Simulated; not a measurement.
Cell and atoms:

```
Rh Pt
1.0
     2.74052    0.00000    0.00000
    -1.37026    2.37336    0.00000
     0.00000    0.00000   13.42872
Rh Pt
3 3
Direct
  0.33333 0.66667 0.16667
  0.00000 0.00000 0.50000
  0.66667 0.33333 0.83333
  0.00000 0.00000 0.00000
  0.66667 0.33333 0.33333
  0.33333 0.66667 0.66667
```

Q: Before looking at a picture, describe the arrangement of atoms.

A: The material is PtRh. Its lattice is rhombohedral (trigonal R), its space group R-3m (No. 166). Cell content 3 Pt, 3 Rh; Z = 3. Rh is linked to six Rh and six Pt in a cuboctahedral arrangement (2.74 Å to Rh, 2.74 Å to Pt). Pt bonds to six Rh and six Pt in a cuboctahedral arrangement (2.74 Å to Rh, 2.74 Å to Pt). The bonds build a three-dimensional framework.

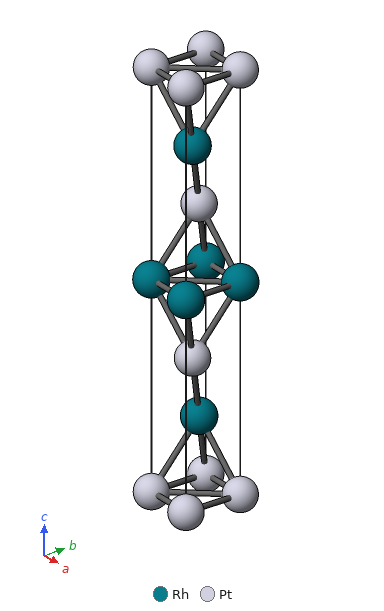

Ball-and-stick drawing of the structure, looking slightly off an axis. The lines enclose the conventional unit cell; boundary atoms appear with their images. Colours: platinum light grey, rhodium blue.

The model was built from a structure listed in the Materials Project. Earlier steps of the study may have refined or changed the cell and positions. It went into a calculation with the program.

A run of the r2SCAN single point behind this (2 atoms in its input) took 8.7 s of wall time on one thread (processor not recorded). The program was a development build.
